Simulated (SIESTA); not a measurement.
**A series of single points on SiO2**

System: SiO2 (P4₃2₁2, 12 atoms in the cell).
Method: Kohn-Sham DFT of a periodic cell, LDA, PseudoDojo 0.4 standard, converted to PSML, no spin polarisation (SIESTA 5.4.2).

The 7 runs differ only in the geometry, by an even scaling of the cell at fixed fractional positions. The structure derives from a Materials Project entry.

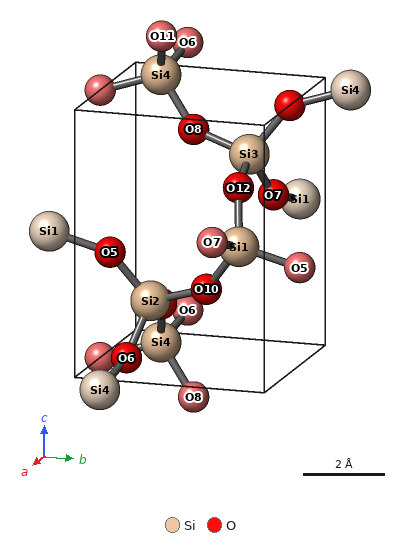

Figure 1. The structure of run 4 (ball-and-stick view of the cell of the calculation, seen slightly off an axis; neighbours outside the cell are drawn fainter; atoms are numbered from 1 in the order of the input).

## Input of run 4
```
SystemName                      SiO2
SystemLabel                     SiO2
NumberOfSpecies                 2
NumberOfAtoms                   12
%block ChemicalSpeciesLabel
  1  14 Si
  2   8 O
%endblock ChemicalSpeciesLabel

LatticeConstant                 1.0 Ang
%block LatticeVectors
     4.9755888200     0.0000000000     0.0000000000
     0.0000000000     4.9755888200     0.0000000000
     0.0000000000     0.0000000000     6.9008894400
%endblock LatticeVectors
AtomicCoordinatesFormat         Fractional
%block AtomicCoordinatesAndAtomicSpecies
     0.8032465600     0.8032465600     0.5000000000  1  Si
     0.6967534400     0.3032465600     0.2500000000  1  Si
     0.3032465600     0.6967534400     0.7500000000  1  Si
     0.1967534400     0.1967534400     0.0000000000  1  Si
     0.7617576300     0.1103870700     0.4320415600  2  O
     0.8896129300     0.2382423700     0.0679584400  2  O
     0.1103870700     0.7617576300     0.5679584400  2  O
     0.2617576300     0.3896129300     0.8179584400  2  O
     0.2382423700     0.8896129300     0.9320415600  2  O
     0.7382423700     0.6103870700     0.3179584400  2  O
     0.3896129300     0.2617576300     0.1820415600  2  O
     0.6103870700     0.7382423700     0.6820415600  2  O
%endblock AtomicCoordinatesAndAtomicSpecies

%block kgrid.MonkhorstPack
    4   0   0  0.0
    0   4   0  0.0
    0   0   3  0.0
%endblock kgrid.MonkhorstPack
XC.Functional                   LDA
XC.Authors                      PW92
PAO.BasisSize                   DZP
PAO.EnergyShift                 0.003 Ry
Mesh.Cutoff                     800 Ry
OccupationFunction              FD
ElectronicTemperature           0.05 eV
MaxSCFIterations                120
SCF.MustConverge                false
SCF.Mixer.Method                Pulay
SCF.Mixer.Weight                0.25
SCF.Mixer.History               8
SCF.DM.Tolerance                5.0e-05
SCF.H.Tolerance                 1.0e-03 eV
WriteForces                     true
Charge.Mulliken                 end
```

Command:
```bash
siesta SiO2.fdf > SiO2.out 2>&1
```

Lattice vectors (Å) and fractional positions of run 4:
```
   4.975589    0.000000    0.000000
   0.000000    4.975589    0.000000
   0.000000    0.000000    6.900889
Si  0.803247  0.803247  0.500000
Si  0.696753  0.303247  0.250000
Si  0.303247  0.696753  0.750000
Si  0.196753  0.196753  0.000000
O   0.761758  0.110387  0.432042
O   0.889613  0.238242  0.067958
O   0.110387  0.761758  0.567958
O   0.261758  0.389613  0.817958
O   0.238242  0.889613  0.932042
O   0.738242  0.610387  0.317958
O   0.389613  0.261758  0.182042
O   0.610387  0.738242  0.682042
```

Run 3 differs from it as follows:
```diff
-     4.9755888200     0.0000000000     0.0000000000
-     0.0000000000     4.9755888200     0.0000000000
-     0.0000000000     0.0000000000     6.9008894400
+     4.9421946003     0.0000000000     0.0000000000
+     0.0000000000     4.9421946003     0.0000000000
+     0.0000000000     0.0000000000     6.8545733502
```

## Results, with one run withheld

```tsv
run	volume per atom (Å³)	free energy per atom, from the lowest run given (meV)	pressure (GPa)	gap on the mesh (eV)
1	13.383	27.36	11.16	6.20
2	13.667	11.34	6.95	6.09
3	13.952	?	?	?
4	14.237	0.00	−0.30	5.84
5	14.522	3.35	−3.41	5.71
6	14.806	11.96	−6.22	5.57
7	15.091	25.31	−8.76	5.42
```

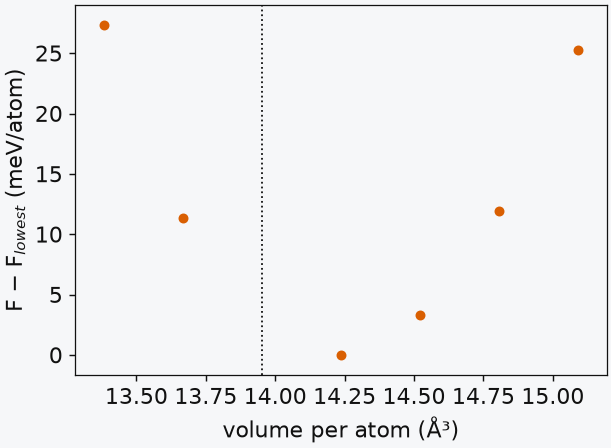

Figure 2. Free energy per atom of the runs given; the dotted line marks run 3.

Fit the runs given and predict run 3.

A cubic polynomial in V^(−2/3) (the Birch–Murnaghan form), fitted to the 6 runs given, misses them by at most 0.01 meV per atom. With x = V^(−2/3) − 0.17003 Å⁻², it reads F = 0.062774 − 482.77 x + 5.6544e+05 x² + 2.64e+05 x³ (meV per atom). At run 3 it gives 2.44 meV per atom, and the run itself gives 2.46. The slope of the fit gives a pressure −dF/dV of 3.13 GPa there, and the run prints 3.14 GPa. The fit has its minimum at 14.209 Å³ per atom, where V d²F/dV² gives 165 GPa. Cell shape and fractional positions are held, so this is the stiffness under even scaling; the relaxed bulk modulus wasn't computed. The gap on the mesh goes, without turning, from 6.20 eV in run 1 to 5.42 eV in run 7; run 3 has 5.97 eV. These are gaps of this functional on this mesh, which can miss the band edges; they aren't the measured gap.

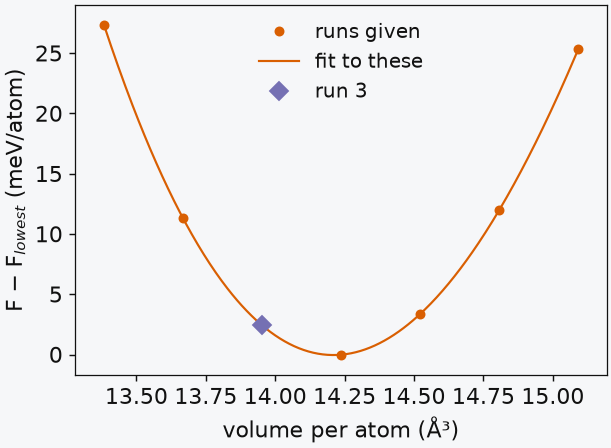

Figure 3. The fit and the withheld run.

## Some lines of the output (run 3)
```
[...]
outcell: Cell volume (Ang**3)        :    167.4249
stepf: Fermi-Dirac step function
siesta: Etot    =     -4055.832848
siesta: FreeEng =     -4055.832848
        iscf     Eharris(eV)        E_KS(eV)     FreeEng(eV)     dDmax    Ef(eV) dHmax(eV)
siesta: E_KS(eV) =            -4069.6530
siesta: E_KS - E_eggbox =     -4069.6530
siesta: Etot    =     -4069.652984
siesta: FreeEng =     -4069.652984
siesta:         Fermi =      -5.826498
siesta: Cell volume =        167.424925 Ang**3
    Orbital volume contribution        =           6.775405 eV
```

Notes: Points of doubt noted for this run: mulliken charges of long orbitals. With a small basis of atomic orbitals these values can differ much from converged plane-wave results.

Time and hardware: 7 timed runs behind this (LDA single point; inputs of 12 atoms) took 6.5 to 8.2 min of wall time each (median 7.1 min), on one thread of Intel Xeon at 2.5 GHz (Skylake/Cascade Lake). Launch command of the longest: `siesta < SiO2.fdf > SiO2.out 2>&1`. The hosts were shared with other jobs, which can slow a run.
